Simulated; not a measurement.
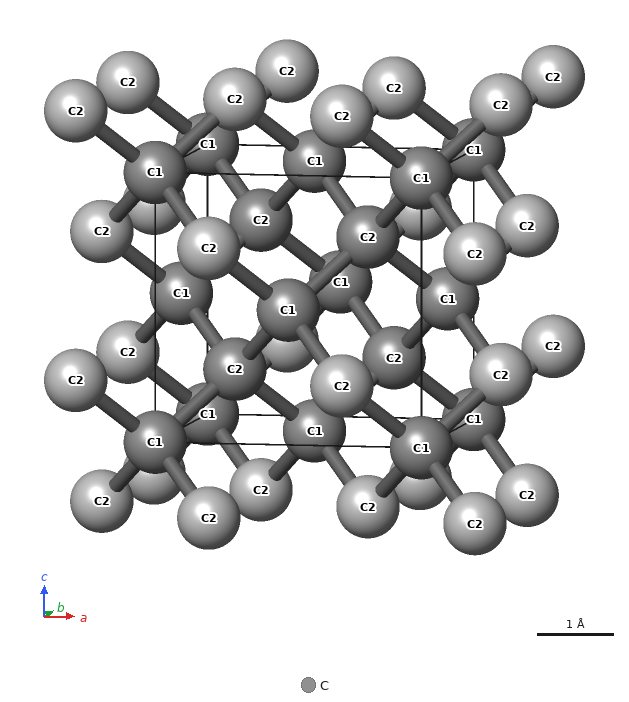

Fig. 1: The structure (ball-and-stick view of the cell 4 times as large as that of the calculation, set on its symmetry axes, seen slightly off an axis; neighbours outside the cell are drawn fainter; atoms are numbered from 1 in the order of the input). An atom can appear more than once, as a periodic image. Near neighbours in the periodic cell (some may lie outside the picture): C has 4 C at 1.55 Å.

## C: one change and its effect

System: C (Fd-3m, 2 atoms in the cell).
Method of run 1: DFT, PBE, plane waves, PAW, no spin polarisation (unnamed code).

The structure derives from an entry of the Crystallography Open Database. Text and figures count atoms from 1; the logs count them from 0 in places.

**The input, run 1**
```yaml
crystal:
  lattice:
    - [0.0, 1.7857368633, 1.7857368633]
    - [1.7857368633, 0.0, 1.7857368633]
    - [1.7857368633, 1.7857368633, 0.0]
  atoms:
    - { symbol: C, position: [0.0, 0.0, 0.0] }
    - { symbol: C, position: [0.25, 0.25, 0.25] }
kpoints:
  mp_grid: { grid: [12, 12, 12] }
hamiltonian:
  xc: pbe
scf:
  occupations: { method: gaussian, width: 0.02 }
output:
  forces: true
  eigenvalues: true
  stress: true
```

Command:
```bash
dft run input.yaml --threads 1 --pin off --max-ram 2560MiB --backend cpu --events-out ev --progress --plain --runs-dir out
```

Hardware: 1 thread of Arm Neoverse V2, 24 GiB of memory available, shared host.

**Output, shortened to warnings, some set-up lines, iterations and results (run 1)**
```
Basis set: ecut = 420 eV, 229 PW (Γ), exchange–correlation on 36×36×36 points (8 copies of the dense FFT grid, shifted against one another)
Symmetry: 48 space group operations
k-points: 72 of 1728
Initial density: superposition of atomic densities (neutral atoms: chi_scale 0, normalization atom), corrected by the library's trained network
[...]
SCF iter   1: F=—  HF=-501.615646 eV  |F-HF|=—  |Δ(HF+E_count)|=         —  Δρ=1.78e-3  dr2=1.05e-4  ethr=1.77e-3  ⟨swp⟩=5.4  Hψ=3856  notcnv=0
SCF iter   2: F=—  HF=-501.615700 eV  |F-HF|=—  |Δ(HF+E_count)|=   5.38e-5  Δρ=9.21e-4  dr2=2.91e-5  ethr=1.31e-6  ⟨swp⟩=2.0  Hψ=1423  notcnv=0
SCF iter   3: F=—  HF=-501.615750 eV  |F-HF|=—  |Δ(HF+E_count)|=   4.97e-5  Δρ=1.49e-4  dr2=1.68e-6  ethr=3.64e-7  ⟨swp⟩=2.1  Hψ=854  notcnv=0
SCF iter   4: F=—  HF=-501.615749 eV  |F-HF|=—  |Δ(HF+E_count)|=   5.68e-7  Δρ=6.48e-5  dr2=2.82e-7  ethr=2.10e-8  ⟨swp⟩=1.7  Hψ=705  notcnv=0
SCF iter   5: F=-501.615749 eV  HF=-501.615749 eV  |F-HF|=1.79e-10  |Δ(HF+E_count)|=   4.74e-8  Δρ=3.15e-6  dr2=4.33e-10  ethr=3.52e-9  ⟨swp⟩=2.5  Hψ=867  notcnv=0
SCF iter   6: F=-501.615749 eV  HF=-501.615749 eV  |F-HF|=8.64e-12  |Δ(HF+E_count)|=  2.12e-10  Δρ=3.20e-7  dr2=3.32e-12  ethr=5.41e-12  ⟨swp⟩=1.4  Hψ=1730  notcnv=0
SCF 1 converged in 6 iterations: F = -501.615749 eV  dr2 = 3.32e-12
SCF converged after 6 iterations
Free energy (F): -501.615749 eV
Harris-Foulkes:  -501.615749 eV  (|F-HF|=8.64e-12)
Internal energy: -501.615749 eV  (E = F + TS)
E sigma→0 (E₀):  -501.615749 eV
Fermi energy:    15.320407 eV
--- Per-component energies (eV) ---
  E_band       = 34.328704
  E_kinetic    = 184.261883
  E_local      = -122.690354  (includes V_loc(G=0)·N_el)
  E_nonlocal   = 53.268468
  E_hartree    = 26.824150
  E_xc         = -97.360202
  E_vxc        = -120.863538  (∫ρ·V_xc dr)
  E_paw        = -198.419547  (= ΣΔE_a)
  E_vpaw       = -13.296072  (= ΣTr[D̂ρ^β])
  E_aug_tail   = 0.000018  (compensation charges beyond the density's cutoff)
  E_ewald      = -347.500166
  E_smearing   = -0.000000  (= −TS)
  E_closure    = -0.000000  (closes the sum)
  Σ components = -501.615749   (vs F -501.615749, Δ=0.00e0)
--- Forces (eV/Å), atoms counted from 1 ---
  atom   1  C     -0.00000000    -0.00000000     0.00000000
  atom   2  C     -0.00000000    -0.00000000     0.00000000
  max |Σ_I F_I| component: 1.39e-16 eV/Å
--- Stress (GPa, compression-positive) ---
        0.043584       0.000000      -0.000000
        0.000000       0.043584      -0.000000
        0.000000       0.000000       0.043584
  P = ⅓ Tr σ = 0.0436 GPa (0.436 kbar)
```

Run 2 used a changed input.

**The two runs side by side**

| quantity | run 1 | run 2 |
| --- | --- | --- |
| outcome | converged | converged |
| free energy per atom (eV) | −250.8079 | −250.8178 |
| gap on the mesh (eV) | 4.15 | 4.14 |
| pressure (GPa) | 0.04 | −0.60 |
| largest force (eV/Å) | 0.000 | 0.000 |
| SCF iterations | 6 | 6 |
| irreducible k-points | 72 | 72 |
| plane waves at Γ | 229 | 537 |

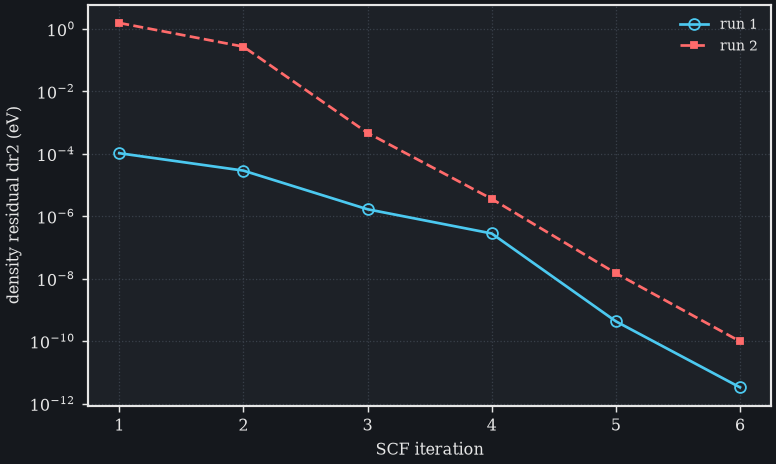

Fig. 2: Convergence of the two runs: density residual dr2 against the SCF iteration. Run 1 takes 6 iterations in all, and run 2 takes 6.

Which change of the input explains these differences?

The change (lines with − go, lines with + come):
```diff
+  pseudopotentials: { kind: paw, source: jth }
```

The total energies belong to different models, so their difference says nothing on which is more stable or more accurate. The pressure goes from 0.04 to −0.60 GPa. The number of SCF iterations is the same. The default cutoff goes from 420 to 780 eV with the change. The plane waves at Γ go from 229 to 537.

**Output, shortened to warnings, some set-up lines, iterations and results (run 2)**
```
Warning: [file] the checks of this C dataset prove no rule for summing its radial tables, as where they were carried onto another mesh than they were made on, and Gregory's rule is taken, under which a leading mesh point left out moves its sums only by what lay on the interval it spanned. That does not make them correct, and they differ from Quantum ESPRESSO's on this file; a re-export a fraction …
Basis set: ecut = 780 eV, 537 PW (Γ), exchange–correlation on 72×72×72 points (8 copies of the dense FFT grid, shifted against one another)
Symmetry: 48 space group operations
k-points: 72 of 1728
Initial density: superposition of atomic densities (chi_scale 0.1, normalization cell)
[...]
SCF iter   1: F=—  HF=-502.186915 eV  |F-HF|=—  |Δ(HF+E_count)|=         —  Δρ=1.38e-1  dr2=1.56e0  ethr=3.10e-3  ⟨swp⟩=5.8  Hψ=4860  notcnv=0
SCF iter   2: F=—  HF=-501.709547 eV  |F-HF|=—  |Δ(HF+E_count)|=   4.77e-1  Δρ=5.89e-2  dr2=2.72e-1  ethr=3.10e-3  ⟨swp⟩=2.9  Hψ=1674  notcnv=0
SCF iter   3: F=—  HF=-501.635559 eV  |F-HF|=—  |Δ(HF+E_count)|=   7.40e-2  Δρ=3.33e-3  dr2=4.70e-4  ethr=3.10e-3  ⟨swp⟩=3.1  Hψ=1158  notcnv=0
SCF iter   4: F=—  HF=-501.635980 eV  |F-HF|=—  |Δ(HF+E_count)|=   4.22e-4  Δρ=2.94e-4  dr2=3.62e-6  ethr=5.87e-6  ⟨swp⟩=2.3  Hψ=1118  notcnv=0
SCF iter   5: F=—  HF=-501.635658 eV  |F-HF|=—  |Δ(HF+E_count)|=   3.22e-4  Δρ=2.35e-5  dr2=1.50e-8  ethr=1.25e-9  ⟨swp⟩=4.6  Hψ=3492  notcnv=0
SCF iter   6: F=-501.635658 eV  HF=-501.635658 eV  |F-HF|=7.62e-12  |Δ(HF+E_count)|=   2.49e-8  Δρ=1.12e-6  dr2=9.87e-11  ethr=1.87e-10  ⟨swp⟩=2.2  Hψ=1904  notcnv=0
SCF 1 converged in 6 iterations: F = -501.635658 eV  dr2 = 9.87e-11
SCF converged after 6 iterations
Free energy (F): -501.635658 eV
Harris-Foulkes:  -501.635658 eV  (|F-HF|=7.62e-12)
Internal energy: -501.635658 eV  (E = F + TS)
E sigma→0 (E₀):  -501.635658 eV
Fermi energy:    15.336468 eV
--- Per-component energies (eV) ---
  E_band       = 34.557939
  E_kinetic    = 188.131787
  E_local      = -102.954823  (includes V_loc(G=0)·N_el)
  E_nonlocal   = 29.376001
  E_hartree    = 26.468415
  E_xc         = -118.102489
  E_vxc        = -122.668141  (∫ρ·V_xc dr)
  E_paw        = -177.054406  (= ΣΔE_a)
  E_vpaw       = -10.263650  (= ΣTr[D̂ρ^β])
  E_aug_tail   = 0.000022  (compensation charges beyond the density's cutoff)
  E_ewald      = -347.500166
  E_smearing   = -0.000000  (= −TS)
  E_closure    = 0.000000  (closes the sum)
  Σ components = -501.635658   (vs F -501.635658, Δ=0.00e0)
--- Forces (eV/Å), atoms counted from 1 ---
  atom   1  C      0.00000000    -0.00000000    -0.00000000
  atom   2  C     -0.00000000    -0.00000000     0.00000000
  max |Σ_I F_I| component: 1.85e-17 eV/Å
--- Stress (GPa, compression-positive) ---
       -0.602750       0.000000       0.000000
        0.000000      -0.602750       0.000000
       -0.000000      -0.000000      -0.602750
  P = ⅓ Tr σ = -0.6027 GPa (-6.027 kbar)
```
